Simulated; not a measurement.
# Two runs on Al

System: Al (Im-3m, 1 atom in the cell).
Method of run 1: DFT PBEsol, scalar-relativistic, plane waves, PAW, no spin polarisation.

The structure derives from a Materials Project entry. Text and figures count atoms from 1; the logs count them from 0 in places.

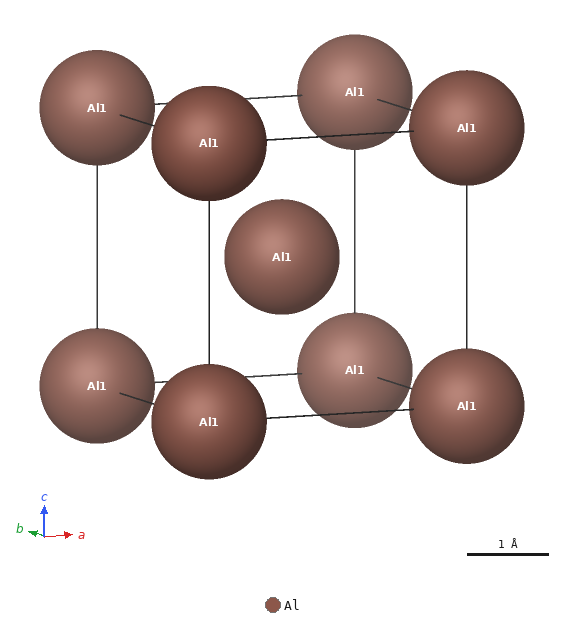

The structure as given in the input (spheres-only view of the cell 2 times as large as that of the calculation, set on its symmetry axes, seen slightly off an axis; atoms are numbered from 1 in the order of the input).

### Input, run 1
```yaml
crystal:
  lattice:
    - [-1.7349541242, 1.7349541242, 1.7349541242]
    - [1.7349541242, -1.7349541242, 1.7349541242]
    - [1.7349541242, 1.7349541242, -1.7349541242]
  atoms:
    - { symbol: Al, position: [0.0, 0.0, 0.0] }
basis:
  ecutwfc: 420
kpoints:
  mp_grid: { grid: [26, 26, 26] }
hamiltonian:
  xc: pbesol
scf:
  occupations: { method: gaussian, width: 0.15 }
output:
  forces: true
  stress: true
  eigenvalues: true
  write_density: true
  write_potential: true
  elf: true
  volumetric_format: npy
```

Command:
```bash
dft run input.yaml --threads 2 --pin off --max-ram 5120MiB --backend cpu --events-out ev --progress --plain --runs-dir out
```

Hardware: 2 threads of Arm Neoverse V2, 128 GiB of memory available, shared host.

### Output, shortened to warnings, some set-up lines, iterations and results (run 1)
```
Basis set: ecut = 420 eV, 381 PW (Γ), exchange–correlation on 48×48×48 points (8 copies of the dense FFT grid, shifted against one another)
Symmetry: 48 space group operations
k-points: 511 of 17576
Initial density: superposition of atomic densities (neutral atoms: chi_scale 0, normalization atom), corrected by the library's trained network
[...]
SCF iter   1: F=—  HF=-524.283975 eV  |F-HF|=—  |Δ(HF+E_count)|=         —  Δρ=8.91e-4  dr2=2.01e-4  ethr=1.77e-3  ⟨swp⟩=4.8  Hψ=26860  notcnv=0
SCF iter   2: F=—  HF=-524.283885 eV  |F-HF|=—  |Δ(HF+E_count)|=   9.00e-5  Δρ=4.09e-4  dr2=4.08e-5  ethr=6.69e-6  ⟨swp⟩=1.5  Hψ=7436  notcnv=0
SCF iter   3: F=—  HF=-524.283867 eV  |F-HF|=—  |Δ(HF+E_count)|=   1.79e-5  Δρ=2.87e-5  dr2=1.74e-7  ethr=1.36e-6  ⟨swp⟩=2.0  Hψ=3660  notcnv=0
SCF iter   4: F=-524.283867 eV  HF=-524.283867 eV  |F-HF|=1.11e-10  |Δ(HF+E_count)|=   3.03e-8  Δρ=3.19e-6  dr2=1.42e-9  ethr=5.79e-9  ⟨swp⟩=2.0  Hψ=3576  notcnv=0
SCF iter   5: F=-524.283867 eV  HF=-524.283867 eV  |F-HF|=9.09e-13  |Δ(HF+E_count)|=  2.39e-10  Δρ=3.24e-7  dr2=1.64e-11  ethr=4.72e-11  ⟨swp⟩=2.0  Hψ=3665  notcnv=0
SCF iter   6: F=-524.283867 eV  HF=-524.283867 eV  |F-HF|=0.00e0  |Δ(HF+E_count)|=  3.41e-13  Δρ=1.49e-8  dr2=3.39e-14  ethr=1.00e-12  ⟨swp⟩=4.2  Hψ=11870  notcnv=0
SCF 1 converged in 6 iterations: F = -524.283867 eV  dr2 = 3.39e-14
SCF converged after 6 iterations
Free energy (F): -524.283867 eV
Harris-Foulkes:  -524.283867 eV  (|F-HF|=0.00e0)
Internal energy: -524.278317 eV  (E = F + TS)
E sigma→0 (E₀):  -524.281092 eV
Entropy (-TS):   -0.005550 eV (-5.550 meV/atom)
Fermi energy:    5.602019 eV
--- Per-component energies (eV) ---
  E_band       = 5.493882
  E_kinetic    = 19.640654
  E_local      = 5.911279  (includes V_loc(G=0)·N_el)
  E_nonlocal   = 10.357370
  E_hartree    = 0.092247
  E_xc         = -37.931587
  E_vxc        = -27.242653  (∫ρ·V_xc dr)
  E_paw        = -454.406969  (= ΣΔE_a)
  E_vpaw       = -3.357262  (= ΣTr[D̂ρ^β])
  E_aug_tail   = -0.000002  (compensation charges beyond the density's cutoff)
  E_ewald      = -67.960449
  E_core_change = 0.019139  (= ΣΔE_core)
  E_smearing   = -0.005550  (= −TS)
  E_closure    = 0.000000  (closes the sum)
  Σ components = -524.283867   (vs F -524.283867, Δ=0.00e0)
--- Forces (eV/Å), atoms counted from 1 ---
  atom   1  Al     0.00000000     0.00000000     0.00000000
  max |Σ_I F_I| component: 3.29e-32 eV/Å
--- Stress (GPa, compression-positive) ---
      -10.104689       0.000000      -0.000000
        0.000000     -10.104689       0.000000
        0.000000       0.000000     -10.104689
  P = ⅓ Tr σ = -10.1047 GPa (-101.047 kbar)
```

The input of run 2 differs as follows (lines with − go, lines with + come):
```diff
+  ecutrho_ratio: 2
+  max_iter: 80
-  write_density: true
-  write_potential: true
-  elf: true
-  volumetric_format: npy
```

How does run 2 compare with run 1?

The free energy of run 2 is 0.12 meV per atom lower, which comes mainly from the change of cutoff or grids; a solver setting shouldn't move a converged energy. The number of SCF iterations is the same. On the same kind of shared host run 2 took about 1.4 times as long.

### Output, shortened to warnings, some set-up lines, iterations and results (run 2)
```
Warning: basis.ecutrho_ratio = 2 (ecutrho = 840 eV) is below the records' recommended 1680 eV
Basis set: ecut = 420 eV, 381 PW (Γ), exchange–correlation on 36×36×36 points (8 copies of the dense FFT grid, shifted against one another)
Symmetry: 48 space group operations
k-points: 511 of 17576
Initial density: superposition of atomic densities (neutral atoms: chi_scale 0, normalization atom), corrected by the library's trained network
[...]
SCF iter   1: F=—  HF=-524.284066 eV  |F-HF|=—  |Δ(HF+E_count)|=         —  Δρ=8.88e-4  dr2=2.01e-4  ethr=1.77e-3  ⟨swp⟩=4.8  Hψ=26969  notcnv=0
SCF iter   2: F=—  HF=-524.283976 eV  |F-HF|=—  |Δ(HF+E_count)|=   9.08e-5  Δρ=4.08e-4  dr2=4.09e-5  ethr=6.69e-6  ⟨swp⟩=1.5  Hψ=7424  notcnv=0
SCF iter   3: F=—  HF=-524.283991 eV  |F-HF|=—  |Δ(HF+E_count)|=   1.54e-5  Δρ=2.98e-5  dr2=1.90e-7  ethr=1.36e-6  ⟨swp⟩=2.0  Hψ=3660  notcnv=0
SCF iter   4: F=-524.283991 eV  HF=-524.283991 eV  |F-HF|=1.93e-10  |Δ(HF+E_count)|=   3.65e-8  Δρ=3.15e-6  dr2=1.28e-9  ethr=6.33e-9  ⟨swp⟩=2.0  Hψ=3545  notcnv=0
SCF iter   5: F=-524.283991 eV  HF=-524.283991 eV  |F-HF|=5.68e-13  |Δ(HF+E_count)|=  3.39e-10  Δρ=3.03e-7  dr2=1.40e-11  ethr=4.26e-11  ⟨swp⟩=2.0  Hψ=3664  notcnv=0
SCF iter   6: F=-524.283991 eV  HF=-524.283991 eV  |F-HF|=0.00e0  |Δ(HF+E_count)|=  6.82e-13  Δρ=1.34e-8  dr2=2.81e-14  ethr=1.00e-12  ⟨swp⟩=1.9  Hψ=9918  notcnv=0
SCF 1 converged in 6 iterations: F = -524.283991 eV  dr2 = 2.81e-14
SCF converged after 6 iterations
Free energy (F): -524.283991 eV
Harris-Foulkes:  -524.283991 eV  (|F-HF|=0.00e0)
Internal energy: -524.278441 eV  (E = F + TS)
E sigma→0 (E₀):  -524.281216 eV
Entropy (-TS):   -0.005550 eV (-5.550 meV/atom)
Fermi energy:    5.601930 eV
--- Per-component energies (eV) ---
  E_band       = 5.493706
  E_kinetic    = 19.640939
  E_local      = 5.911258  (includes V_loc(G=0)·N_el)
  E_nonlocal   = 10.357080
  E_hartree    = 0.092250
  E_xc         = -37.931730
  E_vxc        = -27.242845  (∫ρ·V_xc dr)
  E_paw        = -454.406902  (= ΣΔE_a)
  E_vpaw       = -3.357200  (= ΣTr[D̂ρ^β])
  E_aug_tail   = -0.000027  (compensation charges beyond the density's cutoff)
  E_ewald      = -67.960449
  E_core_change = 0.019139  (= ΣΔE_core)
  E_smearing   = -0.005550  (= −TS)
  E_closure    = 0.000000  (closes the sum)
  Σ components = -524.283991   (vs F -524.283991, Δ=0.00e0)
--- Forces (eV/Å), atoms counted from 1 ---
  atom   1  Al    -0.00000000    -0.00000000    -0.00000000
  max |Σ_I F_I| component: 4.12e-28 eV/Å
--- Stress (GPa, compression-positive) ---
      -10.102274      -0.000000       0.000000
        0.000000     -10.102274       0.000000
       -0.000000      -0.000000     -10.102274
  P = ⅓ Tr σ = -10.1023 GPa (-101.023 kbar)
settings of this run that can trade accuracy for cost: basis.ecutrho_ratio < 4. Do not mix this run's numbers with those of runs without the same settings; the input reference describes each key
```

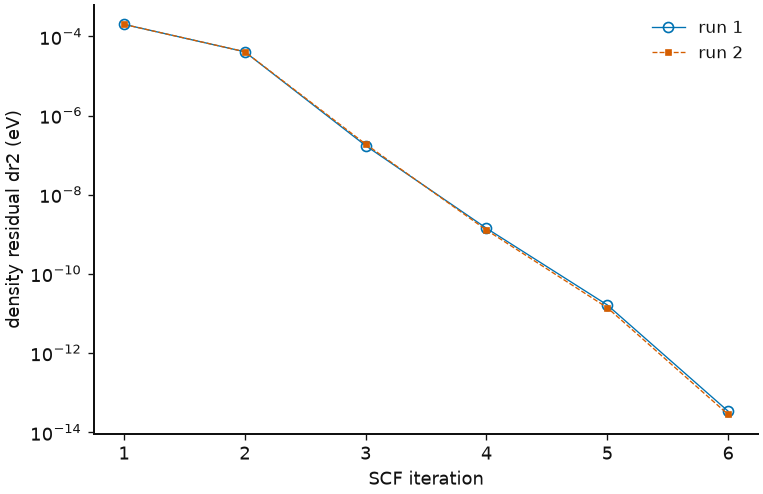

Convergence of the two runs: density residual dr2 against the SCF iteration. Run 1 takes 6 iterations in all, and run 2 takes 6.

### The two runs side by side

| quantity | run 1 | run 2 |
| --- | --- | --- |
| outcome | converged | converged |
| free energy per atom (eV) | −524.2839 | −524.2840 |
| energy per atom, smearing taken to zero (eV) | −524.2811 | −524.2812 |
| gap on the mesh (eV) | 0.00 | 0.00 |
| pressure (GPa) | −10.10 | −10.10 |
| largest force (eV/Å) | 0.000 | 0.000 |
| SCF iterations | 6 | 6 |
| irreducible k-points | 511 | 511 |
| plane waves at Γ | 381 | 381 |
| wall time (shared host) | 2.6 s | 3.6 s |

For run 1: The cell is under a tension of 10.1 GPa at this level, so it is not at its volume of zero pressure. For run 2: This input holds a deliberate fault: a density cutoff below the usual four times the waves' (`basis.ecutrho_ratio`). It hardly changed the energy here: the run converged to that of the sound run within 1 meV per atom. Warnings: the cutoff is below the recommended one.
